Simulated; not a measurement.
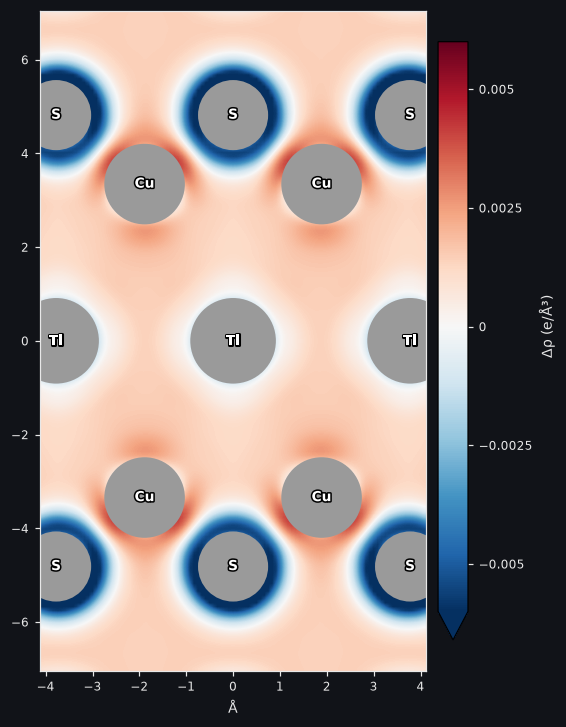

TlCu2S2: difference of two self-consistent densities at the same geometry, ρ(PBEsol) − ρ(PBE), on the (010) plane of the conventional cell. Grey discs cover the cores, where the PAW densities can't be compared. Cores are masked to 0.9 Å (Tl), 0.9 Å (Cu) and 0.7 Å (S).

Space group I4/mmm; not relaxed (largest force 0.7 eV/Å); spin-polarised. Spin-orbit coupling, left out here, splits and shifts the levels of such heavy elements, by tenths of an eV up to several eV.

Both runs: unnamed code, scalar-relativistic, plane waves and PAW, same cutoff, k-points and PAW files (made with PBE).

> What differs between the two levels of theory?

Against PBE, and outside the masked cores, the largest gain lies at the edge of the masked core of Cu, and the largest loss lies at the edge of the masked core of S.
Bader charges are Tl +0.62, Cu +0.47 and S −0.78 e with PBE and Tl +0.60, Cu +0.45 and S −0.75 e with PBEsol.
At this volume the pressure is 0 GPa with PBE and −5 GPa with PBEsol.

Run times: 56 s (PBEsol) and 74 s (base cell), on 2 threads of Arm Neoverse N1, on a shared host.
